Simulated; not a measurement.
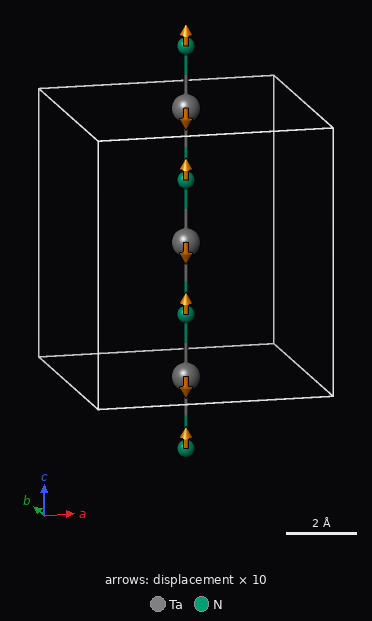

A relaxation of a wire of composition TaN. The starting structure is drawn; orange arrows show the displacements (the part carried along by the change of the cell is left out), 10 times their true length.

The picture is a ball-and-stick view of the 2 repeat of the cell, with the vacuum cut short, seen slightly off an axis.

Case: dimerised chain of atoms.

Theory: DFT PBE, scalar-relativistic, plane waves, PAW. Settings: plane-wave cutoff 420 eV; k-point mesh 1 × 1 × 16; occupations gaussian; smearing width 0.05 eV; collinear spin; cell relaxed at fixed a, b, alpha, beta, gamma; force threshold 0.01 eV/Å; at most 45 steps.

What did the optimiser do to the structure, and how much energy did it gain?

Answer. The largest moves relative to the structure's centre, 0.068 Å, are those of Ta and N atoms. Largest moves by element: N 0.068 Å, Ta 0.068 Å. Along the periodic axis the drawn cell goes c 7.951 → 7.800 Å (−1.9 %). Some distances before and after: N–Ta 2.127 → 1.950 Å, N–Ta 1.849 → 1.950 Å. Over 5 accepted moves (6 points after the start) the energy falls by 78.4 meV per cell of the calculation. Largest force component: 0.84 eV/Å at the start, 0.00023 eV/Å at the end. The SCF was repeated once at an unchanged geometry on a basis and grid sized afresh for the cell, which shifted the energy by 1.0 meV per cell of the calculation at most. The program noted that the starting moments weren't kept. The run took 33 s on 2 threads of Arm Neoverse V2 (shared host), peak memory 0.53 GiB.
